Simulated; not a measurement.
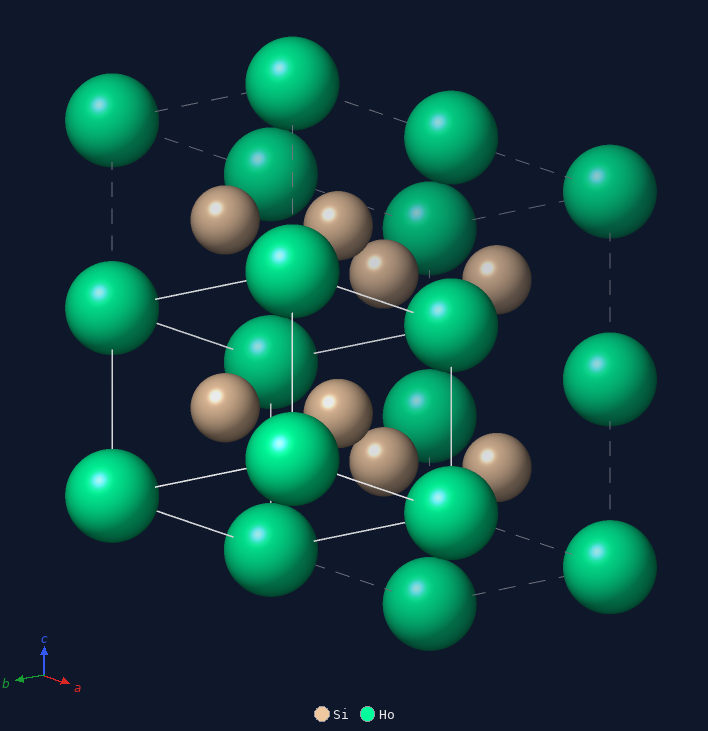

Shown here is a spheres-only view of the crystal, taken from a general direction. A 2×1×2 array of cells is drawn; the conventional unit cell has the solid edges. Cell: a = 3.876 Å, b = 3.876 Å, c = 4.172 Å, α = 90.00°, β = 90.00°, γ = 120.00°.

Notes on the structure:

- The compound is HoSi$_{2}$.
- The lattice is primitive hexagonal and the space group P6/mmm (No. 191).
- Prototype: AlB₂ type.
- Atoms per cell: 3 (1 Ho, 2 Si).
- Si is coordinated by six Ho and three Si (about 3.1 Å to Ho, 2.2 Å to Si). Each Ho has twelve Si at about 3.1 Å.

Note that this is a structure as deposited in the Crystallography Open Database, scaled to 104.8 % of the listed volume, and that it hasn't been relaxed. The program was used for an electronic-structure calculation on it.

At this level of theory the cell isn't at rest (compressed, at 6 GPa), so its distances can differ from those at equilibrium, the more so the softer the solid.

The run behind this (6 atoms in its input) took 7.5 min of wall time on one thread (processor not recorded). The program was a development build.
